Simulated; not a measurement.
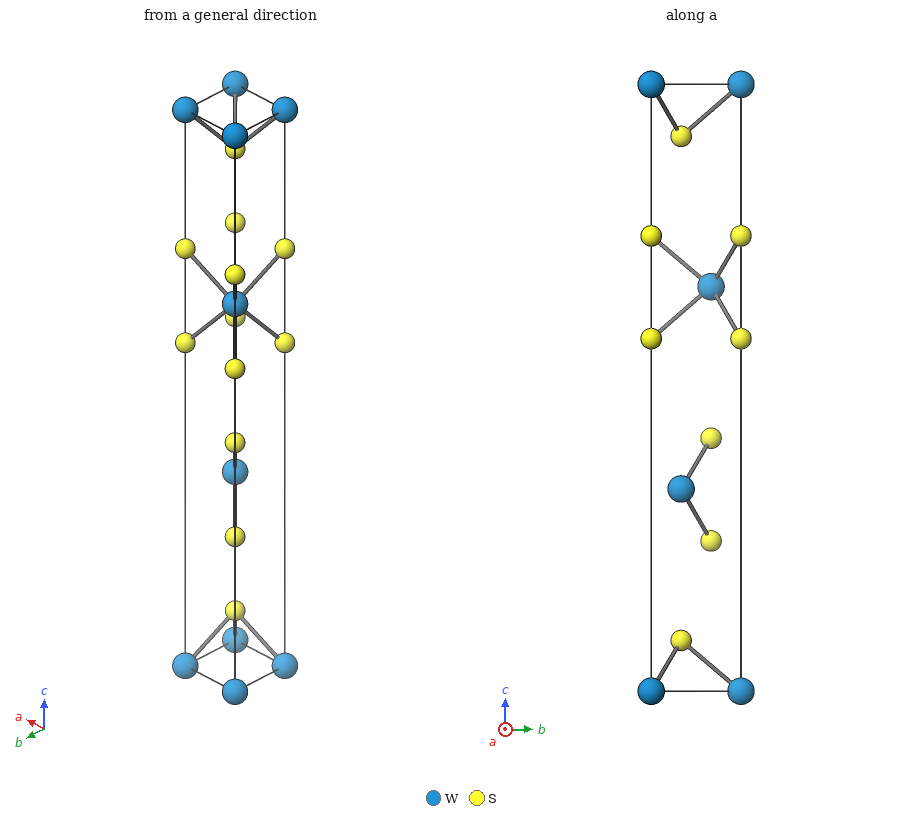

This ball-and-stick model is shown from a general direction and along the a axis. Thin lines show the conventional unit cell, with boundary atoms drawn in all their periodic places.

The box has a = 3.158 Å, b = 3.158 Å, c = 18.490 Å, α = 90.00°, β = 90.00°, γ = 120.00°.

Treated as bonds: S–W up to 3.03 Å (cut-off distances).

Formula?

Answer. WS₂. The cell holds 3 W, 6 S, counting shared atoms by their share.

State the lattice type.

Answer. Rhombohedral (trigonal R) lattice; the crystal system is trigonal.

Determine the space group.

Answer. R3m (No. 160), with W on 3a, S on 3a and S on 3a.

What is W bonded to?

Answer. Six S in a trigonal prismatic arrangement at about 2.4 Å. Some metal-metal contacts may not be counted.

What is the topology of the bonding, in broad terms?

Answer. The contacts within bonding distance build WS2 layers parallel to (001).

The initial geometry was a structure as deposited in the Crystallography Open Database. Earlier steps of the study may have refined or changed the cell and positions. It was the input of a calculation with the program.

At this level of theory the cell isn't at rest (forces up to 0.6 eV/Å), so its distances can differ from those at equilibrium, the more so the softer the solid.

A run of the r2SCAN single point behind this (3 atoms in its input) took 4.2 s of wall time on one thread of Intel Xeon 6975P-C (Granite Rapids), with a peak memory of 0.48 GiB. Launch command: `dft run input.yaml --threads 1 --pin off --max-ram 2560MiB --backend cpu --events-out ev --progress --plain --runs-dir out`. The host was shared, and the program was a development build.
